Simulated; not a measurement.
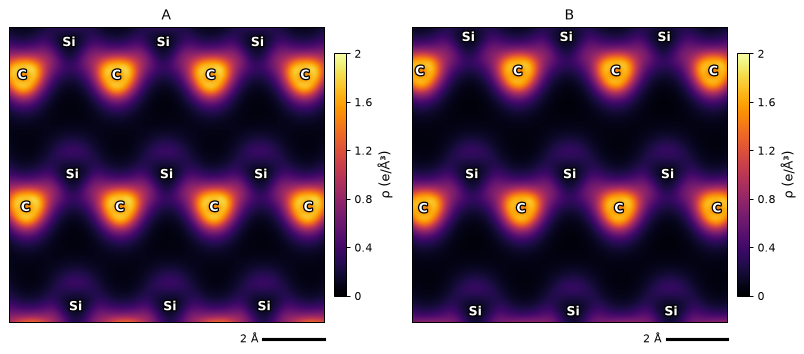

SiC. The valence electron density of two cells that differ in size, on the (11̄0) plane of each (indices in the axes of the calculation cell), at one length scale and on one colour scale: B has 11.8 Å³ an atom and A 10.5.

The calculation used an electronic-structure code, DFT PBE, scalar-relativistic, plane waves, PAW.

In a PAW calculation such maps are meaningful between the atoms, not at the nuclei.

The larger cell:

```xyz
2
Lattice="0.0000 2.2539 2.2539 2.2539 0.0000 2.2539 2.2947 2.2947 -0.0407" Properties=species:S:1:pos:R:3 pbc="T T T"
Si    0.0000    0.0000    0.0000
C     3.4115    3.4115    3.3504
```

The smaller cell: a = 3.069 Å, b = 3.069 Å, c = 3.125 Å, α = 60.59°, β = 60.59°, γ = 60.00°.

Question: What changes from the larger cell to the smaller?

Answer: From the larger cell to the smaller, the shortest Si–C contact goes from 1.96 to 1.89 Å, and the density at its midpoint from 0.8 to 0.89 e/Å³; the pressure goes from −19 to 0.2 GPa; the Kohn–Sham gap goes from 1.4 eV to 1.3 eV.

PAW datasets: the set soft_1.

Of two timed runs behind this (PBE single point; inputs of 2 atoms), the shorter took 11 s of wall time and the longer 12 s, on one thread of Arm Neoverse N1. The hosts were shared with other jobs. The program was a development build.
